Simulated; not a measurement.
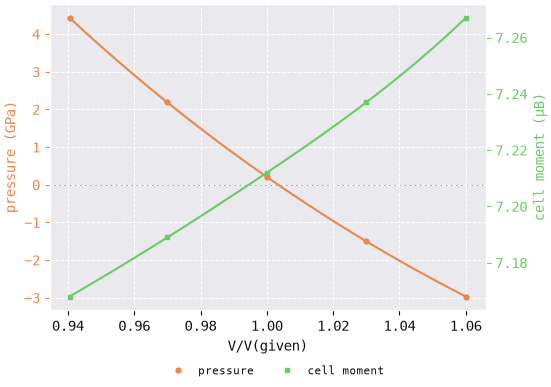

The picture above shows the pressure and cell moment against V/V(given) for GdAl, space group Pm-3m (No. 221).

Cell as given: a = 3.628 Å, b = 3.628 Å, c = 3.628 Å, α = 90.00°, β = 90.00°, γ = 90.00°; 2 atoms.

Calculation: periodic Kohn-Sham DFT of a crystal at fixed atoms, scaled to the stated factor times the given cell; pressure positive in compression. Level: r2SCAN, collinear spin. The state reached is ferromagnetic.

| setting | value |
| --- | --- |
| method | all-electron LAPW |
| relativity | scalar |
| k mesh | 10×10×10 |
| occupations | Fermi–Dirac |
| smearing width | 0.08 eV |
| basis error target | 0.25 (meV/atom) |
| nucleus | Gaussian |

V(given) is 23.88 Å³/atom.

Tabulate the plotted points.

```json
{"V/V(given)": "0.941", "pressure (GPa)": "4.431", "cell moment (μB)": "7.168"}
{"V/V(given)": "0.970", "pressure (GPa)": "2.186", "cell moment (μB)": "7.189"}
{"V/V(given)": "1.000", "pressure (GPa)": "0.207", "cell moment (μB)": "7.212"}
{"V/V(given)": "1.030", "pressure (GPa)": "-1.502", "cell moment (μB)": "7.237"}
{"V/V(given)": "1.060", "pressure (GPa)": "-2.967", "cell moment (μB)": "7.267"}
```

Limits of the calculation: no spin-orbit coupling on heavy atoms; open f shell, the state may not be the lowest.

Timing: 5 timed runs behind this (inputs of 2 atoms) took 61 to 79 s of wall time each (median 70 s), on one thread (processor not recorded). The program was a development build.
